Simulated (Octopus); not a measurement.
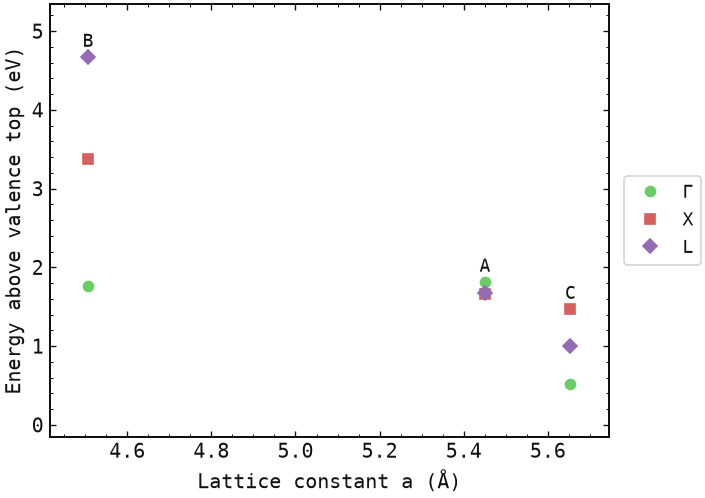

Lowest conduction level at each named k point, counted from the valence-band top at Γ, for three zincblende crystals against the lattice constant, each in its database cell. All by Octopus with PBE, without spin-orbit coupling, no moments; potentials: pseudodojo_pbe (PseudoDojo 0.5, PBE).

### Which letter is which compound? They are GaP, GaN and GaAs.

A is GaP; B is GaN; C is GaAs.

### How does the value at Γ change from N to As?

GaN 1.76, GaP 1.82 and GaAs 0.51 eV: it falls by 1.24 eV overall, and GaN and GaP lie too close to rank.

### With the valence top at Γ, which of these have their lowest conduction level there too?

GaN and GaAs (direct among these points); GaP has it at X or L.

```csv
compound,a (Å),k mesh,Γ (eV),X (eV),L (eV)
GaN,4.507,10×10×10,1.76,3.38,4.67
GaP,5.451,8×8×8,1.82,1.66,1.67
GaAs,5.654,8×8×8,0.51,1.47,1.00
```

LDA, GGA and most meta-GGA functionals understate gaps. The usual form of GaN is wurtzite. GaP: measured GaP has its conduction bottom near X; the order of its valleys hangs on the functional and the volume. GaAs: spin-orbit coupling is left out, which matters for As. The cells aren't all at rest for this functional, so they lie at different pressures.

Run times: 3 timed runs behind this (PBE single point; inputs of 2 atoms) took 3.6 to 5.5 min of wall time each, on one thread of Arm Neoverse V1. Launch command: `OMP_NUM_THREADS=1 octopus > out.log`. The hosts were shared with other jobs, which can slow a run.
